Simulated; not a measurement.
System: CuB24N24 (cell with a defect).

Input file:

```
crystal:
  lattice:
    - [-6.2652845342, -3.6172637124, 3.2948837584]
    - [-7.5183414411, 1.446905485, -3.2948837584]
    - [-2.5061138137, -7.2345274247, -3.2948837584]
  atoms:
    - { symbol: B, position: [0.9995967254, 0.0002520466, 0.0002520466] }
    - { symbol: B, position: [0.8329300588, 0.7919187133, 0.0419187133] }
    - { symbol: B, position: [0.8329300588, 0.0419187133, 0.7919187133] }
    - { symbol: B, position: [0.6662633921, 0.5835853799, 0.0835853799] }
    - { symbol: B, position: [0.1662633921, 0.2085853799, 0.9585853799] }
    - { symbol: B, position: [0.6662633921, 0.8335853799, 0.8335853799] }
    - { symbol: B, position: [0.1662633921, 0.4585853799, 0.7085853799] }
    - { symbol: B, position: [0.6662633921, 0.0835853799, 0.5835853799] }
    - { symbol: B, position: [0.1662633921, 0.7085853799, 0.4585853799] }
    - { symbol: B, position: [0.1662633921, 0.9585853799, 0.2085853799] }
    - { symbol: B, position: [0.4995967254, 0.3752520466, 0.1252520466] }
    - { symbol: B, position: [0.4995967254, 0.6252520466, 0.8752520466] }
    - { symbol: B, position: [0.9995967254, 0.2502520466, 0.7502520466] }
    - { symbol: B, position: [0.4995967254, 0.8752520466, 0.6252520466] }
    - { symbol: B, position: [0.9995967254, 0.5002520466, 0.5002520466] }
    - { symbol: B, position: [0.4995967254, 0.1252520466, 0.3752520466] }
    - { symbol: B, position: [0.9995967254, 0.7502520466, 0.2502520466] }
    - { symbol: B, position: [0.3329300588, 0.4169187133, 0.9169187133] }
    - { symbol: B, position: [0.3329300588, 0.6669187133, 0.6669187133] }
    - { symbol: B, position: [0.8329300588, 0.2919187133, 0.5419187133] }
    - { symbol: B, position: [0.3329300588, 0.9169187133, 0.4169187133] }
    - { symbol: B, position: [0.8329300588, 0.5419187133, 0.2919187133] }
    - { symbol: B, position: [0.6662633921, 0.3335853799, 0.3335853799] }
    - { symbol: B, position: [0.3329300588, 0.1669187133, 0.1669187133] }
    - { symbol: "N", position: [0.1103139412, 0.5560537867, 0.5560537867] }
    - { symbol: "N", position: [0.9436472746, 0.3477204534, 0.5977204534] }
    - { symbol: "N", position: [0.9436472746, 0.5977204534, 0.3477204534] }
    - { symbol: "N", position: [0.7769806079, 0.1393871201, 0.6393871201] }
    - { symbol: "N", position: [0.2769806079, 0.7643871201, 0.5143871201] }
    - { symbol: "N", position: [0.7769806079, 0.3893871201, 0.3893871201] }
    - { symbol: "N", position: [0.2769806079, 0.0143871201, 0.2643871201] }
    - { symbol: "N", position: [0.7769806079, 0.6393871201, 0.1393871201] }
    - { symbol: "N", position: [0.2769806079, 0.2643871201, 0.0143871201] }
    - { symbol: "N", position: [0.2769806079, 0.5143871201, 0.7643871201] }
    - { symbol: "N", position: [0.6103139412, 0.9310537867, 0.6810537867] }
    - { symbol: "N", position: [0.6103139412, 0.1810537867, 0.4310537867] }
    - { symbol: "N", position: [0.1103139412, 0.8060537867, 0.3060537867] }
    - { symbol: "N", position: [0.6103139412, 0.4310537867, 0.1810537867] }
    - { symbol: "N", position: [0.1103139412, 0.0560537867, 0.0560537867] }
    - { symbol: "N", position: [0.6103139412, 0.6810537867, 0.9310537867] }
    - { symbol: "N", position: [0.1103139412, 0.3060537867, 0.8060537867] }
    - { symbol: "N", position: [0.4436472746, 0.9727204534, 0.4727204534] }
    - { symbol: "N", position: [0.4436472746, 0.2227204534, 0.2227204534] }
    - { symbol: "N", position: [0.9436472746, 0.8477204534, 0.0977204534] }
    - { symbol: "N", position: [0.4436472746, 0.4727204534, 0.9727204534] }
    - { symbol: "N", position: [0.9436472746, 0.0977204534, 0.8477204534] }
    - { symbol: "N", position: [0.7769806079, 0.8893871201, 0.8893871201] }
    - { symbol: "N", position: [0.4436472746, 0.7227204534, 0.7227204534] }
    - { symbol: Cu, position: [0.71875, 0.5703125, 0.6484375], spin: 2.0 }
  host:
    lattice:
      - [1.2530569068, 0.7234527425, 3.2948837584]
      - [-1.2530569068, 0.7234527425, 3.2948837584]
      - [0.0, -1.446905485, 3.2948837584]
    atoms:
      - { symbol: B, position: [0.9996975441, 0.9996975441, 0.9996975441] }
      - { symbol: "N", position: [0.3327354559, 0.3327354559, 0.3327354559] }
basis:
  ecutwfc: 420
  xc_grid: 2
kpoints:
  mp_grid: { grid: [2, 2, 2], shift: [0.5, 0.5, 0.5] }
hamiltonian:
  xc: pbe
  dispersion: d3bj
scf:
  occupations: { method: gaussian, width: 0.01 }
output:
  forces: true
  stress: false
  eigenvalues: true
  populations: true
  charged_corrections:
    defect_position: [0.71875, 0.5703125, 0.6484375]
    epsilon: [[6.5997, 0.0, 0.0], [0.0, 6.5997, 0.0], [0.0, 0.0, 3.0904]]
  write_density: true
  write_potential: true
  elf: true
  volumetric_format: npy
magnetization:
  spin_polarized: true
relax:
  adjacent_minimum: "off"
  f_tol: 0.025
  max_steps: 45
```

Command:

```sh
dft run input.yaml --threads 4 --pin off --max-ram 6144MiB --backend cpu --events-out ev --progress --plain --runs-dir out
```

The fields are those of the relaxed geometry.

Spin-polarised.

The calculation used DFT PBE+D3(BJ), scalar-relativistic, plane waves, PAW.

Question: Predict the valence pseudo-density and electron localisation function between the atoms.

Answer: B–N (1.45 Å): the density is about 1.8 e/Å³ at the midpoint; the ELF peaks at about 0.95 between the atoms, as expected for a shared but strongly polarised pair.
Cu–N (2.04 Å): ρ is about 0.57 e/Å³ halfway; the ELF peaks at about 0.75 in the valence shell of N, 0.6 Å from its nucleus, and is about 0.20 at the midpoint.
B–N (1.46 Å): the density is about 1.7 e/Å³ at the midpoint; the ELF peaks at about 0.95 between the atoms: a polar covalent bond.

Question: Does the calculation give a band gap?

Answer: It is gapped, with a Kohn–Sham gap of 0.33 eV at the computed k-points (the band edges may lie off the mesh, which would make the gap smaller).

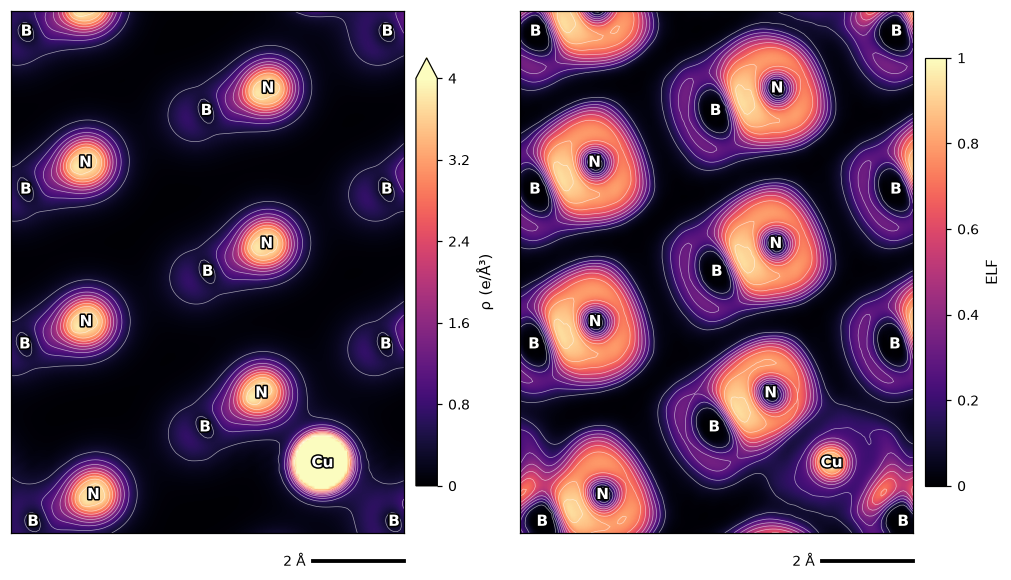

Computed valence pseudo-density and electron localisation function on the (011̄) plane of the calculation cell, in this order. 

In a PAW calculation such maps are meaningful between the atoms, not at the nuclei.

A run of the PBE+D3(BJ) relaxation behind this (49 atoms in its input) needed 8.1 min on 4 threads of Arm Neoverse V1, with a peak memory of 1.8 GiB. The machine was shared with other jobs. The program was a development build.
